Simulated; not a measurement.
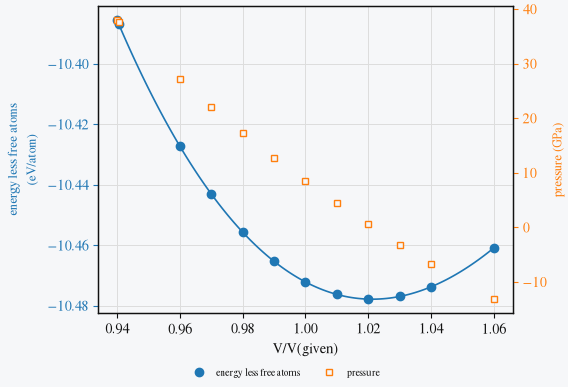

Calculation: periodic Kohn-Sham DFT of a crystal at fixed atoms, scaled to the stated factor times the given cell; pressure positive in compression, energy less spherical unpolarised free atoms. Level: PBE.

- method: all-electron LAPW
- relativity: scalar
- k mesh: 13×13×12
- occupations: Fermi–Dirac
- smearing width: 0.05 eV
- basis error target: 1 (meV/atom)
- nucleus: Gaussian

Cell as given: a = 2.901 Å, b = 2.901 Å, c = 2.829 Å, α = 90.00°, β = 90.00°, γ = 120.00°; 2 atoms.

**Figure.** Energy less free atoms and pressure against V/V(given) for WC, space group P-6m2 (No. 187).

V(given) is 10.31 Å³/atom.

A third-order Birch–Murnaghan fit gives V0 = 10.53 Å³/atom, B0 = 384 GPa and B′ = 4.2. The energy less free atoms is −10.3856 eV/atom at V/V(given) 0.9400 and −10.4609 eV/atom at 1.0600; the lowest computed point is at V/V(given) 1.0200 (−10.4779 eV/atom). The pressure falls from 38.0 GPa at V/V(given) 0.9400 to −13.2 GPa at 1.0600, and changes sign near 1.021.

Limits of the calculation: no spin-orbit coupling on heavy atoms; the atomic fractions, and in a volume scan the shape, are frozen while scaling, which makes layered, chain and framework solids too stiff.

One of the inputs:
```
crystal:
  lattice:
    - [2.900501436, 0.0, 0.0]
    - [-1.450250718, 2.5119079273, 0.0]
    - [0.0, 0.0, 2.829]
  atoms:
    - { symbol: W, position: [0.0, 0.0, 0.0] }
    - { symbol: C, position: [0.6666666667, 0.3333333333, 0.5] }
kpoints:
  mp_grid: { grid: [13, 13, 12] }
  band_path:
    path:
      - [0.0, 0.0, 0.0]
      - [0.5, 0.0, 0.0]
      - [0.3333333333, 0.3333333333, 0.0]
      - [0.0, 0.0, 0.0]
      - [0.0, 0.0, 0.5]
      - [0.5, 0.0, 0.5]
      - [0.3333333333, 0.3333333333, 0.5]
      - [0.0, 0.0, 0.5]
      - [0.5, 0.0, 0.5]
    npoints: 14
scf:
  occupations: { method: fermi_dirac, width: 0.05 }
hamiltonian:
  xc: pbe
  pseudopotentials: { kind: all_electron, lapw: { basis_error: 0.001 } }
output:
  forces: true
  stress: true
  eigenvalues: true
  populations: true
  dos: { projected: true, de: 0.2, e_range: [-14, 8] }
```

Run as:
```bash
dft run input.yaml --threads 1 --pin off --max-ram 3072MiB --backend cpu --events-out ev --progress --plain --runs-dir out
```

Timing: 12 timed runs behind this (inputs of 2 atoms) took 27 to 43 s of wall time each (median 32 s), on one thread of Intel Xeon 6975P-C (Granite Rapids). The hosts were shared with other jobs. The program was a development build.
